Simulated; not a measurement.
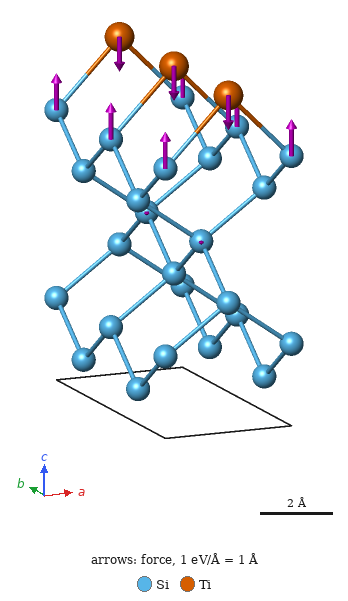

Starting geometry of a slab of composition TiSi6 (cut from the Fd-3m phase) with the computed forces as purple arrows. Style: ball-and-stick. Shown: the 1 × 2 repeat of the cell, outlined in the plane, without the vacuum, slightly off an axis.

Case: Ti put at a bridge Si-Si site. The slab is the (1 0 0) face of Si with Ti on it. 3 atoms are held fixed.

These are results of DFT PBEsol, scalar-relativistic, plane waves, PAW, not measurements.

The input:
```yaml
crystal:
  lattice:
    - [3.8417168286, 0.0, 0.0]
    - [0.0, 3.8417168286, 0.0]
    - [0.0, 0.0, 25.7912600522]
  atoms:
    - { symbol: Si, position: [0.0, 0.5, 0.3295690084] }
    - { symbol: Si, position: [0.0, 0.0, 0.3822322752] }
    - { symbol: Si, position: [0.5, 0.0, 0.4348955421] }
    - { symbol: Si, position: [0.5, 0.5, 0.4872505127] }
    - { symbol: Si, position: [0.0, 0.5, 0.5400001606] }
    - { symbol: Si, position: [0.0, 0.0, 0.5916358895] }
    - { symbol: Ti, position: [0.5, 0.0, 0.6660797125], spin: 2.0 }
basis:
  ecutwfc: 420
kpoints:
  mp_grid: { grid: [8, 8, 1] }
hamiltonian:
  xc: pbesol
scf:
  occupations: { method: gaussian, width: 0.05 }
output:
  forces: true
  eigenvalues: true
  populations: true
  write_density: true
  write_potential: true
  elf: true
  volumetric_format: npy
magnetization:
  spin_polarized: true
relax:
  adjacent_minimum: "off"
  f_tol: 0.03
  max_steps: 70
  constraints: [{ sites: [0, 1, 2] }]
efield:
  axis: 3
  dipole_correction: true
  ramp_width: 0.04
```

Run as
```bash
dft run input.yaml --threads 2 --pin off --max-ram 5120MiB --backend cpu --events-out ev --progress --plain --runs-dir out
```

> Is this structure relaxed? If not, where do the atoms go?

It isn't relaxed: the largest force vector, on Si6, is 1.06 eV/Å. The final displacements follow the starting forces only in part (cosine between the two patterns 0.75). The largest move is that of Ti7, 0.29 Å along the normal (−c). By element the largest moves are Ti 0.29 Å, Si 0.03 Å. The cell doesn't change. Near-neighbour distances that change, for instance: Si6–Ti7 2.716 → 2.500 Å, Si5–Si6 2.337 → 2.352 Å, Si4–Si5 2.354 → 2.358 Å. Among the angles between lasting bonds that change: Si6–Ti7–Si6 90.0° → 100.4°, Ti7–Si6–Ti7 90.0° → 100.4°, Si5–Si6–Ti7 113.8° → 111.7°. After 3 geometry steps the energy has fallen by 0.175 eV per cell of the calculation. The largest force component left free by the constraints goes from 1.1 to 0.0097 eV/Å. Cost: 67 s on 2 threads of Intel(R) Xeon(R) 6975P-C (Granite Rapids) (shared host), peak memory 0.89 GiB.

Limits of the set-up: the periodic images lie only 3.8 Å apart, so the values are limited by the cell's size.
